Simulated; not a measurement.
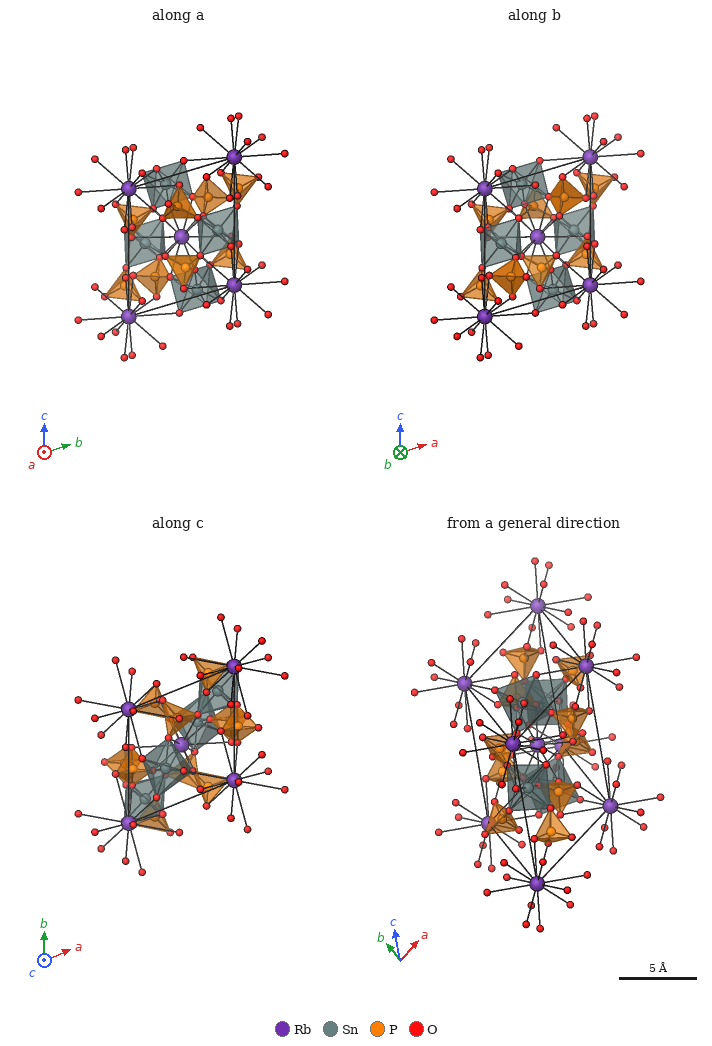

Polyhedral drawing of the structure, looking along the a axis, along the b axis, along the c axis and from a general direction. The parallelepiped is the unit cell. Some atoms of the next cells are drawn as well.

Size of the cell: a = 8.34 Å, b = 8.34 Å, c = 9.37 Å, α = 63.58°, β = 63.58°, γ = 60.00°.

The composition is RbSn2P3O12.

Lattice type?

Rhombohedral (trigonal R) lattice; the crystal system is trigonal.

What does the coordination shell of Sn look like?

Each Sn has six O in a distorted octahedral arrangement at about 2.0 Å.

What is the coordination of Rb?

Twelve O at about 2.8 to 3.4 Å.

How do the bonded atoms link up through the crystal?

The bonds build a three-dimensional framework.

State the type of polyhedra and their mode of sharing.

The polyhedra are PO4 tetrahedra and SnO6 octahedra; they share corners.

Origin of the cell: a structure listed in the Materials Project. Earlier steps of the study may have refined or changed the cell and positions. It was run through an electronic-structure code as a DFT input.

Timing: the run behind this (36 atoms in its input) took 83 s of wall time on one thread of AMD EPYC 9R14 (Zen 4). Launch command: `dft run input.yaml --threads 1 --pin off --max-ram 2560MiB --backend cpu --events-out ev --progress --plain --runs-dir out`. The host was shared, so the time is rough. The program was a development build.
